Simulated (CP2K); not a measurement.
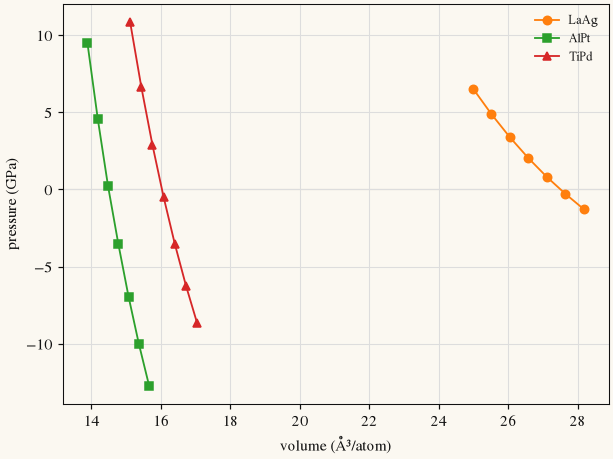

Calculation (CP2K 2026.2): DFT in Gaussian orbitals with a plane-wave density, no spin polarisation; energies at scaled volumes of the given cell, shape and fractions fixed, counted from the fit's minimum, third-order Birch-Murnaghan fit. Level: r2SCAN.

- occupations: Fermi–Dirac
- potentials: GTH SCAN with UZH TZVP basis
- density cutoff: 9184 eV

Figure. Pressure against volume, with one curve for each compound, for AlPt, LaAg and TiPd (all in space group Pm-3m (No. 221)).

Settings that differ: LaAg: k mesh 7×7×7, smearing width 0.05 eV; AlPt: k mesh 9×9×9, smearing width 0.05 eV; TiPd: k mesh 8×8×8, smearing width 0.1 eV.

The fitted equilibrium volumes, smallest first, are AlPt 14.495, TiPd 16.030, LaAg 27.500 Å³/atom. The fitted bulk moduli, smallest first, are LaAg 55.5, TiPd 162.0, AlPt 198.4 GPa. For LaAg, the pressure falls from 6.54 GPa at volume 24.98 Å³/atom to −1.28 GPa at 28.17 Å³/atom, and changes sign near 27.51 Å³/atom. For AlPt, the pressure falls from 9.47 GPa at volume 13.89 Å³/atom to −12.71 GPa at 15.66 Å³/atom, and changes sign near 14.50 Å³/atom. For TiPd, the pressure falls from 10.86 GPa at volume 15.11 Å³/atom to −8.66 GPa at 17.04 Å³/atom, and changes sign near 16.03 Å³/atom.

Limits of the calculation: spin-orbit coupling left out, heavy elements (AlPt).

Cost: 3 timed runs behind this (r2SCAN equation of state; inputs of 2 atoms) took 12 to 25 min of wall time each, on one thread of Arm Neoverse V2. The hosts were shared with other jobs, which can slow a run.
